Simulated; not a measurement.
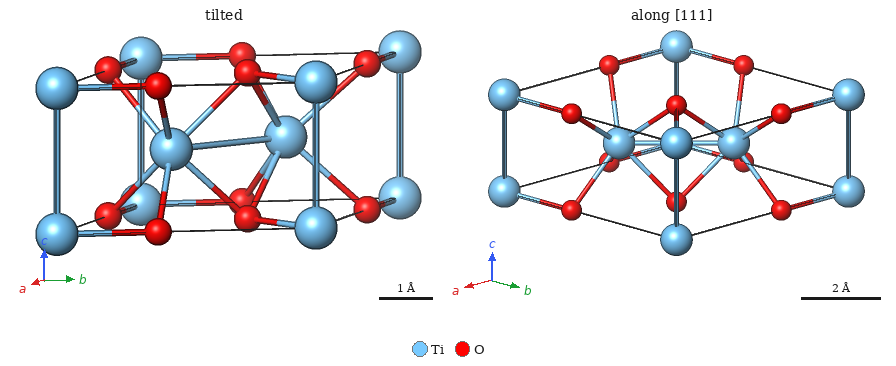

Crystal structure, ball-and-stick style, seen slightly off an axis and along [111]. The conventional unit cell is outlined; an atom on or near a face, edge or corner is repeated at each equivalent position.

What can be read from this drawing?

- It has the composition TiO.
- The symmetry is that of P-62m (No. 189), on a primitive hexagonal lattice.
- Content of the cell: 3 Ti, 3 O (Z = 3).
- Coordination numbers (contacts within bonding distance): Ti 5 to 11 (mean 9.0) and O 5. Not all metal-metal contacts are counted.

Its origin is a structure listed in the Materials Project. The cell was then strained or its atoms displaced on purpose. It was set up as input for a calculation with the program.

Cost: the r2SCAN+U cell relaxation behind this was stopped at its time limit after 5.4 min of wall time on one thread of Intel Xeon 6975P-C (Granite Rapids). Shared host; development build.
